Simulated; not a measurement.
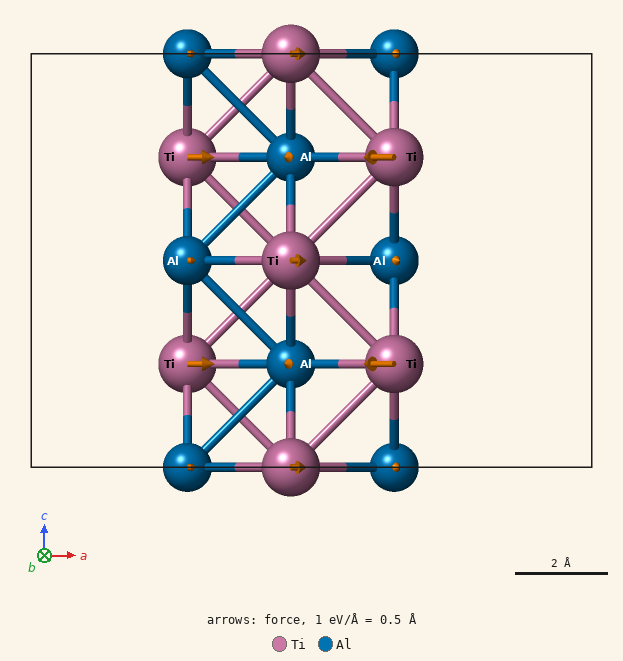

Starting geometry of a wire of composition TiAl with the computed forces as orange arrows. A ball-and-stick model of the 2 repeat of the cell, with the vacuum cut short, seen along the b axis.

Case: wire along [1 1 0], 10 atoms a period.

The calculation used DFT PBE, scalar-relativistic, plane waves, PAW.

Input file:
```yaml
crystal:
  lattice:
    - [13.5, 0.0, 0.0]
    - [0.0, 14.1, 0.0]
    - [0.0, 0.0, 4.5061138817]
  atoms:
    - { symbol: Ti, position: [0.5, 0.5564947461, 0.0] }
    - { symbol: Ti, position: [0.5, 0.3305157616, 0.0] }
    - { symbol: Ti, position: [0.3331068933, 0.5564947461, 0.5] }
    - { symbol: Ti, position: [0.6668931067, 0.5564947461, 0.5] }
    - { symbol: Ti, position: [0.6668931067, 0.3305157616, 0.5] }
    - { symbol: Al, position: [0.3331068933, 0.4435052539, 0.0] }
    - { symbol: Al, position: [0.6668931067, 0.6694842384, 0.0] }
    - { symbol: Al, position: [0.6668931067, 0.4435052539, 0.0] }
    - { symbol: Al, position: [0.5, 0.6694842384, 0.5] }
    - { symbol: Al, position: [0.5, 0.4435052539, 0.5] }
basis:
  ecutwfc: 420
kpoints:
  mp_grid: { grid: [1, 1, 12] }
hamiltonian:
  xc: pbe
scf:
  occupations: { method: gaussian, width: 0.05 }
output:
  forces: true
  stress: true
  eigenvalues: true
  populations: true
  write_density: true
  write_potential: true
  elf: true
  volumetric_format: npy
relax:
  adjacent_minimum: "off"
  f_tol: 0.02
  max_steps: 45
  cell: { fix: [a, b, alpha, beta, gamma], stress_tol: 0.03 }
```

Run as
```bash
dft run input.yaml --threads 4 --pin off --max-ram 11264MiB --backend cpu --events-out ev --progress --plain --runs-dir out
```

### What follows when this structure is relaxed?

It isn't relaxed: the largest force vector, on Ti5, is 1.85 eV/Å. The final displacements have little in common with the starting forces (cosine between the two patterns −0.26). The energy falls by 4.176 eV per cell of the calculation in 16 accepted moves (18 points after the start). Largest force component: 1.3 eV/Å at the start, 0.004 eV/Å at the end. The line search rejected the trial step at point 13 of the run, counted from 0. The SCF was repeated once at an unchanged geometry on a basis and grid sized afresh for the cell, which shifted the energy by 5.7 meV per cell of the calculation at most. The largest move relative to the layer's centre is that of Ti5, 1.26 Å. Largest moves by element: Ti 1.26 Å, Al 1.24 Å. Along the periodic axis the drawn cell goes c 9.012 → 5.519 Å (−38.8 %). Near-neighbour distances that change, for instance: Ti1–Ti1 4.506 → 2.760 Å, Al10–Al10 4.506 → 2.760 Å, Ti4–Ti5 3.186 → 4.631 Å, Ti1–Ti2 3.186 → 4.589 Å. New near contacts form: Ti1–Ti1 (4.51 → 2.76 Å), Ti2–Ti2 (4.51 → 2.76 Å), Ti3–Ti3 (4.51 → 2.76 Å), Ti4–Ti4 (4.51 → 2.76 Å). Near contacts open: Ti1–Al8 (2.76 → 3.92 Å), Ti2–Al8 (2.76 → 3.93 Å), Ti3–Al10 (2.76 → 3.79 Å), Ti4–Al9 (2.76 → 3.70 Å). Bond angles that change, for instance: Al8–Ti4–Al8 109.5° → 58.5°, Ti4–Al8–Ti4 109.5° → 58.5°, Al7–Ti4–Al8 70.5° → 120.7°.

Limits of the set-up: the k-point mesh may be coarse for a cell with partly filled bands.

Cost: the PBE cell relaxation behind this (10 atoms in its input) took 2.4 min of wall time on 4 threads of Intel Xeon 6975P-C (Granite Rapids), with a peak memory of 1.5 GiB. The host was shared, and the program was a development build.
